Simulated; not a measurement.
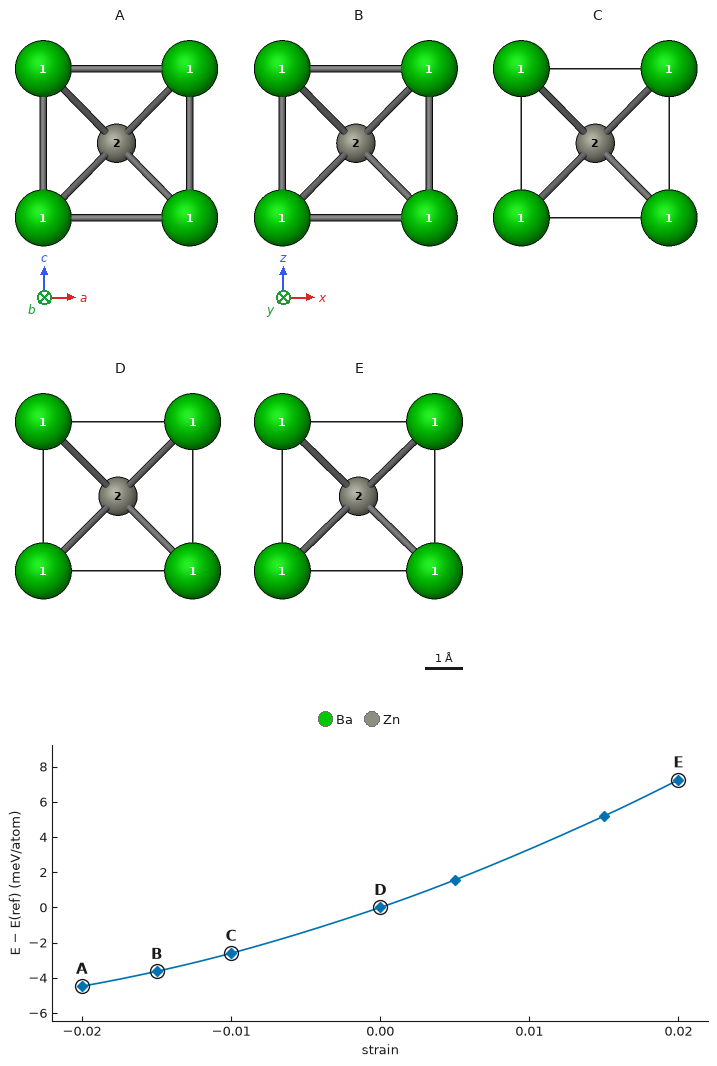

Energy scan for a crystal of BaZn (Pm-3m), in which the cell is strained along x alone, with the atoms kept at their fractional coordinates. x, y and z are the Cartesian axes of the input. The lettered frames are marked on the plot. A ball-and-stick model of the cell of the calculation, seen along the b axis.

Computed with DFT PBEsol, scalar-relativistic, plane waves, PAW. Settings: plane-wave cutoff 420 eV; k-point mesh 12 × 12 × 12; occupations gaussian; smearing width 0.15 eV; no spin polarisation. Energies (free energies at the smearing named) are counted from the cell as listed in its source, which wasn't relaxed.

Question: What does the scan show?

Answer: Of the computed points the lowest is at the strain −0.02, −4.5 meV/atom. The energy is still falling at the end of the range, so the minimum along this coordinate lies there or beyond. The unrelaxed reference is under a pressure of −1.4 GPa, which tilts the curve. The distortion takes the space group from Pm-3m to P4/mmm. At the strain −0.02 the cell of the drawing goes a 4.079 → 3.997 Å.

The computed points:

```tsv
strain	E − E(ref) (meV/atom)
−0.020	−4.5
−0.015	−3.6
−0.010	−2.6
0.000	0.0
0.005	1.6
0.015	5.2
0.020	7.3
```

Time and hardware: 7 of the runs behind this (PBEsol single point; inputs of 2 atoms) needed 10 to 23 s of wall time each (median 23 s), on one thread (processor not recorded). The program was a development build.
